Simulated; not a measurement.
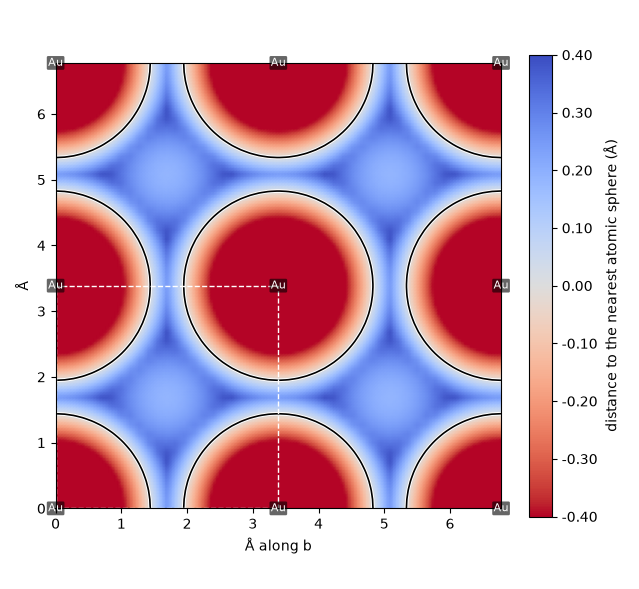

Map of the distance to the nearest atomic sphere in CdAu in space group Pm-3m, computed on the section x = 0.000 (parallel to b and c; the dashed line is one cell). The black line marks the spheres' surfaces; positive values are empty space; unlabelled circles belong to atoms above or below the section.

Atoms are hard spheres with metallic radii: Cd 1.51 Å, Au 1.44 Å.

Origin of the cell: a calculation's input that goes back to an entry of the Crystallography Open Database (an earlier step may have relaxed or displaced it).

```yaml
crystal:
  lattice:
    - [3.38825, 0.00000, 0.00000]
    - [0.00000, 3.38825, 0.00000]
    - [0.00000, 0.00000, 3.38825]
  atoms:
    - { symbol: Cd, position: [0.50000, 0.50000, 0.50000] }
    - { symbol: Au, position: [0.00000, 0.00000, 0.00000] }
```

Where is the largest hole in this section, and how large is it?

At 0.000, 0.227, 0.500 (fractional), where the distance reaches 0.42 Å; it is enclosed by 2 Au + 2 Cd in a tetrahedral arrangement. It is the largest hole of the crystal.

How much of the crystal lies outside the spheres?

About 31 % of the cell's volume, and 43 % of this section's area.

What can pass through?

The largest sphere that fits anywhere has a diameter of 0.84 Å; the largest that can travel through the crystal, about 0.6 Å.

Timing: a run of the PBE single point behind this (2 atoms in its input) took 13 s of wall time on one thread of Intel Xeon Platinum 8559C (Emerald Rapids). Launch command: `dft run input.yaml --threads 1 --pin off --max-ram 2560MiB --backend cpu --events-out ev --progress --plain --runs-dir out`. The host was shared, so the time is rough. The program was a development build.
